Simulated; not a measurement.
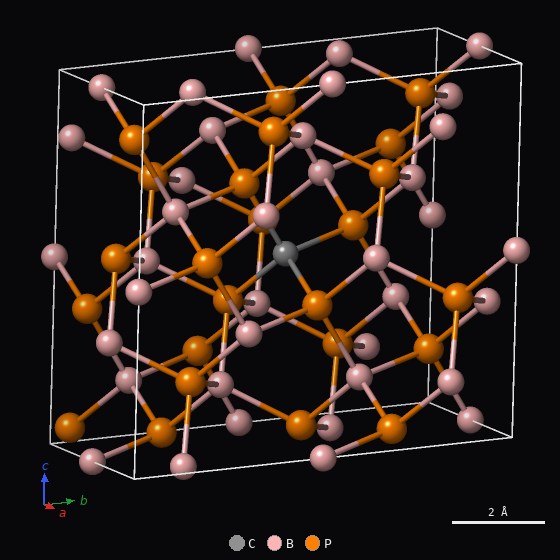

The crystal in a ball-and-stick representation, seen from a general direction. The parallelepiped is the supercell. The host is BP, in a cell of 48 sites, and the cell carries a charge of -1.

Q: How does this supercell depart from the perfect host?

A: Carbon on a boron site (a substitutional impurity). It is bonded to four P in a tetrahedral arrangement at about 1.9 Å.

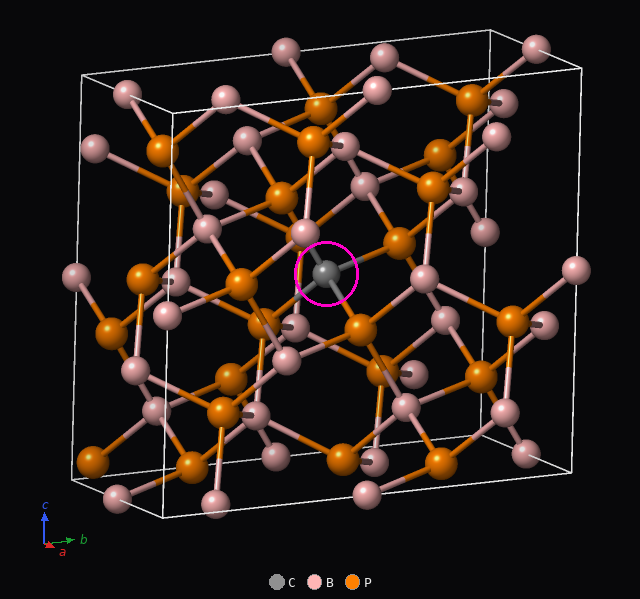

The same cell with a ring at the defect's site.

The atoms were relaxed in the host's cell with DFT PBE, scalar-relativistic, plane waves, PAW.

Cost: a run of the PBE relaxation behind this (48 atoms in its input) took 30 s of wall time on 4 threads of Arm Neoverse V1, with a peak memory of 1.1 GiB. The machine was shared with other jobs. The program was a development build.
